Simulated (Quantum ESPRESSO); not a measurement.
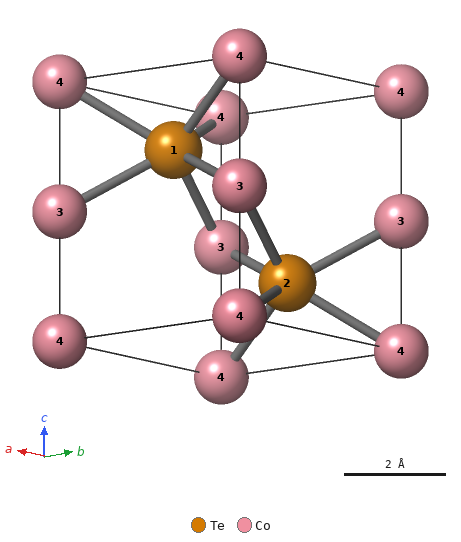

**Figure 1.** The input geometry (ball-and-stick view of the cell of the calculation, seen at an oblique angle; atoms are numbered from 1 in the order of the input).

CoTe: single-point calculation (part 1 of 3)

CoTe (P6₃/mmc, 4 atoms in the cell), computed with Kohn-Sham DFT of a periodic cell, PBE, SSSP 1.3 efficiency PBE, spin-polarised (Quantum ESPRESSO 7.5).

The structure derives from an entry of the Crystallography Open Database. The volume is scaled by 1.06.

### Input
```
&CONTROL
  calculation = 'scf'
  prefix = 'pwscf'
  outdir = './tmp'
  pseudo_dir = './pseudo'
  tprnfor = .true.
  tstress = .true.
  disk_io = 'nowf'
/
&SYSTEM
  ibrav = 0
  nat = 4
  ntyp = 2
  ecutwfc = 55
  ecutrho = 440
  nbnd = 35
  occupations = 'smearing'
  smearing = 'fd'
  degauss = 0.00367493
  nspin = 2
  starting_magnetization(1) = 0
  starting_magnetization(2) = 0.1176
/
&ELECTRONS
  conv_thr = 8d-10
  electron_maxstep = 120
  mixing_beta = 0.3
/
ATOMIC_SPECIES
Te   127.6000 Te_pbe_v1.uspp.F.UPF
Co    58.9332 Co_pbe_v1.2.uspp.F.UPF
CELL_PARAMETERS angstrom
   3.9622154279    0.0000000000    0.0000000000
  -1.9811077140    3.4313792158    0.0000000000
   0.0000000000    0.0000000000    5.4651247282
ATOMIC_POSITIONS crystal
Te     0.6666666667    0.3333333333    0.7500000000
Te     0.3333333333    0.6666666667    0.2500000000
Co     0.0000000000    0.0000000000    0.5000000000
Co     0.0000000000    0.0000000000    0.0000000000
K_POINTS automatic
8 8 5 0 0 0
```

Run on 2 threads of Arm Neoverse V1, 24 GiB of memory available, shared host.

Command:
```bash
OMP_NUM_THREADS=1 mpirun -n 2 pw.x -nk 2 -in pw.in > pw.out
```

### The program's output
```
This program is part of the open-source Quantum ESPRESSO suite
     for quantum simulation of materials; please cite
         "P. Giannozzi et al., J. Phys.:Condens. Matter 21 395502 (2009);
         "P. Giannozzi et al., J. Phys.:Condens. Matter 29 465901 (2017);
         "P. Giannozzi et al., J. Chem. Phys. 152 154105 (2020);
          URL
     in publications or presentations arising from this work. More details at

     Message from routine setup:
     using ibrav=0 with symmetry is DISCOURAGED, use correct ibrav instead

     K-points division:     npool     =       2
     Subspace diagonalization in iterative solution of the eigenvalue problem:
     a serial algorithm will be used

     G-vector sticks info
     --------------------
     sticks:   dense  smooth     PW     G-vecs:    dense   smooth      PW
     Sum        1687     847    253                78147    27679    4335

     Using Slab Decomposition

     bravais-lattice index     =            0
     lattice parameter (alat)  =       7.4875  a.u.
     unit-cell volume          =     501.4221 (a.u.)^3
     number of atoms/cell      =            4
     number of atomic types    =            2
     number of electrons       =        46.00
     number of Kohn-Sham states=           35
     kinetic-energy cutoff     =      55.0000  Ry
     charge density cutoff     =     440.0000  Ry
     scf convergence threshold =      8.0E-10
     mixing beta               =       0.3000
     number of iterations used =            8  plain     mixing
     Exchange-correlation= SLA  PW   PBE  PBE
                           (   1   4   3   4   0   0   0)

     celldm(1)=   7.487502  celldm(2)=   0.000000  celldm(3)=   0.000000
     celldm(4)=   0.000000  celldm(5)=   0.000000  celldm(6)=   0.000000

     crystal axes: (cart. coord. in units of alat)
               a(1) = (   1.000000   0.000000   0.000000 )
               a(2) = (  -0.500000   0.866025   0.000000 )
               a(3) = (   0.000000   0.000000   1.379310 )

     reciprocal axes: (cart. coord. in units 2 pi/alat)
               b(1) = (  1.000000  0.577350 -0.000000 )
               b(2) = (  0.000000  1.154701  0.000000 )
               b(3) = (  0.000000 -0.000000  0.725000 )

     PseudoPot. # 1 for Te read from file:
     Te_pbe_v1.uspp.F.UPF
     Pseudo is Ultrasoft + core correction, Zval =  6.0
     Generated by new atomic code, or converted to UPF format
     Using radial grid of  891 points,  5 beta functions with:
                l(1) =   0
                l(2) =   0
                l(3) =   1
                l(4) =   1
                l(5) =   2
     Q(r) pseudized with  6 coefficients,  rinner =    1.800   1.800   1.800
                                                       1.800   1.800

     PseudoPot. # 2 for Co read from file:
     Co_pbe_v1.2.uspp.F.UPF
     Pseudo is Ultrasoft + core correction, Zval = 17.0
     Generated by new atomic code, or converted to UPF format
     Using radial grid of  863 points,  6 beta functions with:
                l(1) =   0
                l(2) =   0
                l(3) =   1
                l(4) =   1
                l(5) =   2
                l(6) =   2
     Q(r) pseudized with  8 coefficients,  rinner =    1.200   1.200   1.200
                                                       1.200   1.200

     atomic species   valence    mass     pseudopotential
     Te                6.00   127.60000     Te( 1.00)
     Co               17.00    58.93320     Co( 1.00)

     Starting magnetic structure
     atomic species   magnetization
     Te              0.000
     Co              0.118

     24 Sym. Ops., with inversion, found (12 have fractional translation)

   Cartesian axes

     site n.     atom                  positions (alat units)
         1        Te     tau(   1) = (   0.5000000   0.2886751   1.0344828  )
         2        Te     tau(   2) = (  -0.0000000   0.5773503   0.3448276  )
         3        Co     tau(   3) = (   0.0000000   0.0000000   0.6896552  )
         4        Co     tau(   4) = (   0.0000000   0.0000000   0.0000000  )

     number of k points=    30  Fermi-Dirac smearing, width (Ry)=  0.0037
                       cart. coord. in units 2pi/alat
        k(    1) = (   0.0000000   0.0000000   0.0000000), wk =   0.0031250
        k(    2) = (   0.0000000   0.0000000   0.1450000), wk =   0.0062500
        k(    3) = (   0.0000000   0.0000000   0.2900000), wk =   0.0062500
        k(    4) = (   0.0000000   0.1443376   0.0000000), wk =   0.0187500
        k(    5) = (   0.0000000   0.1443376   0.1450000), wk =   0.0375000
        k(    6) = (   0.0000000   0.1443376   0.2900000), wk =   0.0375000
        k(    7) = (   0.0000000   0.2886751   0.0000000), wk =   0.0187500
        k(    8) = (   0.0000000   0.2886751   0.1450000), wk =   0.0375000
        k(    9) = (   0.0000000   0.2886751   0.2900000), wk =   0.0375000
        k(   10) = (   0.0000000   0.4330127   0.0000000), wk =   0.0187500
        k(   11) = (   0.0000000   0.4330127   0.1450000), wk =   0.0375000
        k(   12) = (   0.0000000   0.4330127   0.2900000), wk =   0.0375000
        k(   13) = (   0.0000000  -0.5773503   0.0000000), wk =   0.0093750
        k(   14) = (   0.0000000  -0.5773503   0.1450000), wk =   0.0187500
        k(   15) = (   0.0000000  -0.5773503   0.2900000), wk =   0.0187500
        k(   16) = (   0.1250000   0.2165064   0.0000000), wk =   0.0187500
        k(   17) = (   0.1250000   0.2165064   0.1450000), wk =   0.0375000
        k(   18) = (   0.1250000   0.2165064   0.2900000), wk =   0.0375000
        k(   19) = (   0.1250000   0.3608439   0.0000000), wk =   0.0375000
        k(   20) = (   0.1250000   0.3608439   0.1450000), wk =   0.0750000
        k(   21) = (   0.1250000   0.3608439   0.2900000), wk =   0.0750000
        k(   22) = (   0.1250000   0.5051815   0.0000000), wk =   0.0375000
        k(   23) = (   0.1250000   0.5051815   0.1450000), wk =   0.0750000
        k(   24) = (   0.1250000   0.5051815   0.2900000), wk =   0.0750000
        k(   25) = (   0.2500000   0.4330127   0.0000000), wk =   0.0187500
        k(   26) = (   0.2500000   0.4330127   0.1450000), wk =   0.0375000
        k(   27) = (   0.2500000   0.4330127   0.2900000), wk =   0.0375000
        k(   28) = (   0.2500000   0.5773503   0.0000000), wk =   0.0187500
        k(   29) = (   0.2500000   0.5773503   0.1450000), wk =   0.0375000
        k(   30) = (   0.2500000   0.5773503   0.2900000), wk =   0.0375000

     Dense  grid:    78147 G-vectors     FFT dimensions: (  50,  50,  72)

     Smooth grid:    27679 G-vectors     FFT dimensions: (  36,  36,  50)

     Check: negative core charge=   -0.000008
     Generating pointlists ...
     new r_m :   0.2774 (alat units)  2.0770 (a.u.) for type    1
     new r_m :   0.2774 (alat units)  2.0770 (a.u.) for type    2

     Initial potential from superposition of free atoms

     starting charge      43.9996, renormalised to      46.0000
     Starting wfcs are   34 randomized atomic wfcs +    1 random wfcs

     Self-consistent Calculation

     iteration #  1     ecut=    55.00 Ry     beta= 0.30
     Davidson diagonalization with overlap
     ethr =  1.00E-02,  avg # of iterations =  5.2

     total energy              =    -640.47748738 Ry
     estimated scf accuracy    <      25.78257215 Ry

     total magnetization       =     2.98 Bohr mag/cell
     absolute magnetization    =     3.13 Bohr mag/cell

     iteration #  2     ecut=    55.00 Ry     beta= 0.30
     Davidson diagonalization with overlap
     ethr =  1.00E-02,  avg # of iterations =  3.0

     total energy              =    -648.83541554 Ry
     estimated scf accuracy    <      26.40463245 Ry

     total magnetization       =     0.13 Bohr mag/cell
     absolute magnetization    =     0.21 Bohr mag/cell

     iteration #  3     ecut=    55.00 Ry     beta= 0.30
     Davidson diagonalization with overlap
     ethr =  1.00E-02,  avg # of iterations =  2.0

     total energy              =    -649.78937535 Ry
     estimated scf accuracy    <       3.09080887 Ry

     total magnetization       =     0.91 Bohr mag/cell
     absolute magnetization    =     1.11 Bohr mag/cell

     iteration #  4     ecut=    55.00 Ry     beta= 0.30
     Davidson diagonalization with overlap
     ethr =  6.72E-03,  avg # of iterations =  1.0

     total energy              =    -650.03470834 Ry
     estimated scf accuracy    <       0.16509629 Ry

     total magnetization       =     1.64 Bohr mag/cell
     absolute magnetization    =     1.90 Bohr mag/cell

     iteration #  5     ecut=    55.00 Ry     beta= 0.30
     Davidson diagonalization with overlap
     ethr =  3.59E-04,  avg # of iterations =  2.1

     total energy              =    -649.71883674 Ry
     estimated scf accuracy    <       1.82954293 Ry

     total magnetization       =     1.07 Bohr mag/cell
     absolute magnetization    =     1.28 Bohr mag/cell

     iteration #  6     ecut=    55.00 Ry     beta= 0.30
     Davidson diagonalization with overlap
     ethr =  3.59E-04,  avg # of iterations =  2.5

     total energy              =    -649.98025079 Ry
     estimated scf accuracy    <       0.12762585 Ry

     total magnetization       =     1.83 Bohr mag/cell
     absolute magnetization    =     2.02 Bohr mag/cell

     iteration #  7     ecut=    55.00 Ry     beta= 0.30
     Davidson diagonalization with overlap
     ethr =  2.77E-04,  avg # of iterations =  1.2

     total energy              =    -649.97888824 Ry
     estimated scf accuracy    <       0.11791512 Ry

     total magnetization       =     1.82 Bohr mag/cell
     absolute magnetization    =     2.02 Bohr mag/cell

     iteration #  8     ecut=    55.00 Ry     beta= 0.30
     Davidson diagonalization with overlap
     ethr =  2.56E-04,  avg # of iterations =  1.1

     total energy              =    -649.95238672 Ry
     estimated scf accuracy    <       0.16420101 Ry

     total magnetization       =     1.59 Bohr mag/cell
     absolute magnetization    =     1.77 Bohr mag/cell

     iteration #  9     ecut=    55.00 Ry     beta= 0.30
     Davidson diagonalization with overlap
     ethr =  2.56E-04,  avg # of iterations =  1.2

     total energy              =    -649.96805429 Ry
     estimated scf accuracy    <       0.00509038 Ry

     total magnetization       =     1.33 Bohr mag/cell
     absolute magnetization    =     1.51 Bohr mag/cell

     iteration # 10     ecut=    55.00 Ry     beta= 0.30
     Davidson diagonalization with overlap
     ethr =  1.11E-05,  avg # of iterations =  3.3

     total energy              =    -649.96944236 Ry
     estimated scf accuracy    <       0.00682079 Ry

     total magnetization       =     1.36 Bohr mag/cell
     absolute magnetization    =     1.53 Bohr mag/cell

     iteration # 11     ecut=    55.00 Ry     beta= 0.30
     Davidson diagonalization with overlap
     ethr =  1.11E-05,  avg # of iterations =  1.5

     total energy              =    -649.96304328 Ry
     estimated scf accuracy    <       0.03214604 Ry

     total magnetization       =     1.40 Bohr mag/cell
     absolute magnetization    =     1.57 Bohr mag/cell

     iteration # 12     ecut=    55.00 Ry     beta= 0.30
     Davidson diagonalization with overlap
     ethr =  1.11E-05,  avg # of iterations =  2.4

     total energy              =    -649.96735569 Ry
     estimated scf accuracy    <       0.00184541 Ry

     total magnetization       =     1.15 Bohr mag/cell
     absolute magnetization    =     1.29 Bohr mag/cell

     iteration # 13     ecut=    55.00 Ry     beta= 0.30
     Davidson diagonalization with overlap
     ethr =  4.01E-06,  avg # of iterations =  1.8

     total energy              =    -649.96774242 Ry
     estimated scf accuracy    <       0.00060249 Ry

     total magnetization       =     1.27 Bohr mag/cell
     absolute magnetization    =     1.43 Bohr mag/cell

     iteration # 14     ecut=    55.00 Ry     beta= 0.30
     Davidson diagonalization with overlap
     ethr =  1.31E-06,  avg # of iterations =  2.2

     total energy              =    -649.96794316 Ry
     estimated scf accuracy    <       0.00013988 Ry

     total magnetization       =     1.12 Bohr mag/cell
     absolute magnetization    =     1.25 Bohr mag/cell

     iteration # 15     ecut=    55.00 Ry     beta= 0.30
     Davidson diagonalization with overlap
     ethr =  3.04E-07,  avg # of iterations =  2.4

     total energy              =    -649.95888748 Ry
     estimated scf accuracy    <       0.00011624 Ry

     total magnetization       =     0.95 Bohr mag/cell
     absolute magnetization    =     1.06 Bohr mag/cell

     iteration # 16     ecut=    55.00 Ry     beta= 0.30
     Davidson diagonalization with overlap
     ethr =  2.53E-07,  avg # of iterations =  4.4

     total energy              =    -649.96389898 Ry
     estimated scf accuracy    <       0.00097378 Ry

     total magnetization       =     0.11 Bohr mag/cell
     absolute magnetization    =     0.11 Bohr mag/cell

     iteration # 17     ecut=    55.00 Ry     beta= 0.30
     Davidson diagonalization with overlap
     ethr =  2.53E-07,  avg # of iterations =  3.7

     total energy              =    -649.96719029 Ry
     estimated scf accuracy    <       0.00004021 Ry

     total magnetization       =     0.69 Bohr mag/cell
     absolute magnetization    =     0.75 Bohr mag/cell

     iteration # 18     ecut=    55.00 Ry     beta= 0.30
     Davidson diagonalization with overlap
     ethr =  8.74E-08,  avg # of iterations =  3.7

     total energy              =    -649.96832434 Ry
     estimated scf accuracy    <       0.00008914 Ry

     total magnetization       =     0.97 Bohr mag/cell
     absolute magnetization    =     1.07 Bohr mag/cell

     iteration # 19     ecut=    55.00 Ry     beta= 0.30
     Davidson diagonalization with overlap
     ethr =  8.74E-08,  avg # of iterations =  1.2

     total energy              =    -649.96789576 Ry
     estimated scf accuracy    <       0.00006853 Ry

     total magnetization       =     0.98 Bohr mag/cell
     absolute magnetization    =     1.09 Bohr mag/cell

     iteration # 20     ecut=    55.00 Ry     beta= 0.30
     Davidson diagonalization with overlap
     ethr =  8.74E-08,  avg # of iterations =  3.1

     total energy              =    -649.96666313 Ry
     estimated scf accuracy    <       0.00002174 Ry

     total magnetization       =     0.77 Bohr mag/cell
     absolute magnetization    =     0.85 Bohr mag/cell
```

Time and hardware: the PBE single point behind this (4 atoms in its input) took 3.3 min of wall time on 2 MPI ranks of Arm Neoverse V1. The machine was shared with other jobs, which can slow a run.
